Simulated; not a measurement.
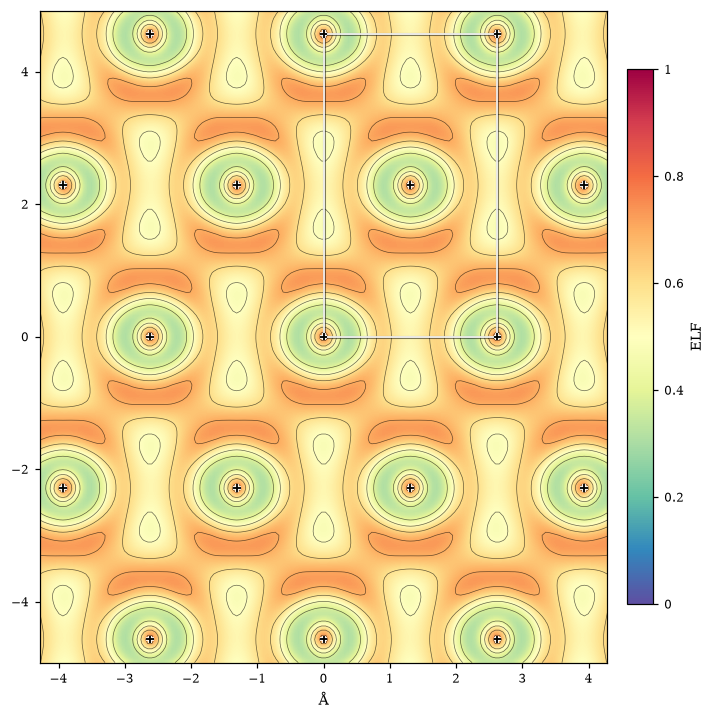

The ELF on a plane through atoms (crosses mark nuclei in the plane).

Computed with an electronic-structure code, Kohn-Sham DFT of a periodic cell, HSE06, built-in PAW.

Candidates:
A. Co, a = 2.50 Å, b = 2.50 Å, c = 4.07 Å, α = 90.00°, β = 90.00°, γ = 120.00°. Space group P6₃/mmc; a cell that goes back to a database of computed crystals (as listed there, or changed since), not necessarily the ambient phase; computed pressure about −4 GPa in this cell; spin-polarised.
B. Si, a = 3.23 Å, b = 3.23 Å, c = 2.62 Å, α = 90.00°, β = 90.00°, γ = 90.00°. Space group I4/mmm; a cell that goes back to a database of computed crystals (as listed there, or changed since), not necessarily the ambient phase; computed pressure about 4 GPa in this cell.
C. Ti, a = 4.03 Å, b = 4.03 Å, c = 4.03 Å, α = 90.00°, β = 90.00°, γ = 90.00°. Space group Fm-3m; computed pressure about 7 GPa in this cell.

Question: Which system is this?

Answer: Candidate B: Si on the (110) plane of the conventional cell, which holds Si. Si–Si (2.62 Å): the ELF peaks at about 0.60 between the atoms.

Cost: 3 timed runs behind this (HSE06 single point) needed 8.7 to 40 s of wall time each, on one NVIDIA H100 GPU, with 2 threads of AMD EPYC 7R13 (Zen 3). The hosts were shared with other jobs. The program was a development build.
